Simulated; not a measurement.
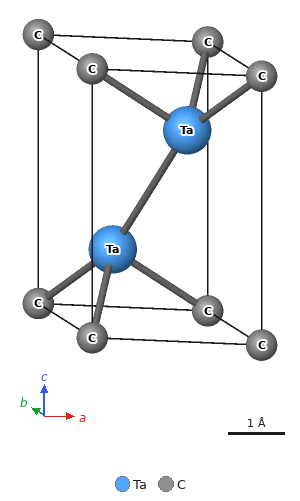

Normal modes of crystalline Ta2C, space group P-3m1 (No. 164), at the zone centre. Style: ball-and-stick. Shown: the cell of the calculation, slightly off an axis.

Level of theory: DFT PBEsol, scalar-relativistic, plane waves, PAW. Settings: plane-wave cutoff 420 eV; k-point mesh 18 × 18 × 8; occupations fermi dirac; smearing width 0.15 eV; no spin polarisation.

The frequencies depend somewhat on the k-mesh and the smearing.

List the optical modes.

Answer. The calculation's cell holds 3 atoms, so there are 6 optical modes, in 4 levels. The optical modes span E_g + A₁g + A₂u + E_u. No level is unstable.

```tsv
level	symmetry	frequency (cm⁻¹)	activity
1	E_g	129	Raman-active
2	A₁g	217	Raman-active
3	A₂u	647	infrared-active
4	E_u	666	infrared-active
```

In this calculation the crystal has no gap, so free carriers would screen its infrared response.

The modes drawn as arrows (one member of each degenerate set):

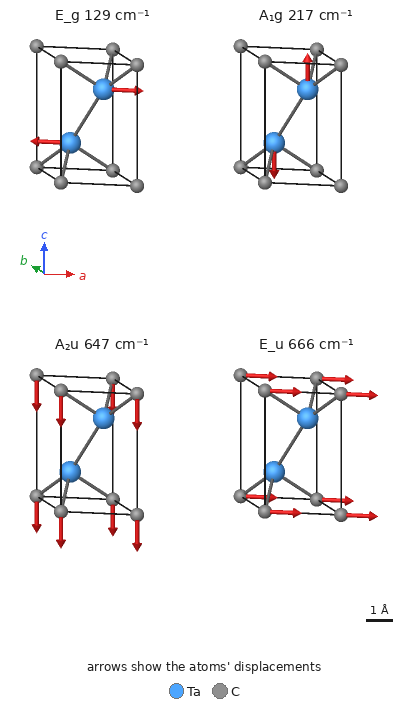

The PBEsol phonon run behind this took 15 min of wall time on 2 threads of Arm Neoverse V2, with a peak memory of 2.7 GiB. The command was `dft run input.yaml --threads 2 --pin off --max-ram 6144MiB --backend cpu --events-out ev --progress --plain --runs-dir out`. The host was shared, so the time is rough. The program was a development build.
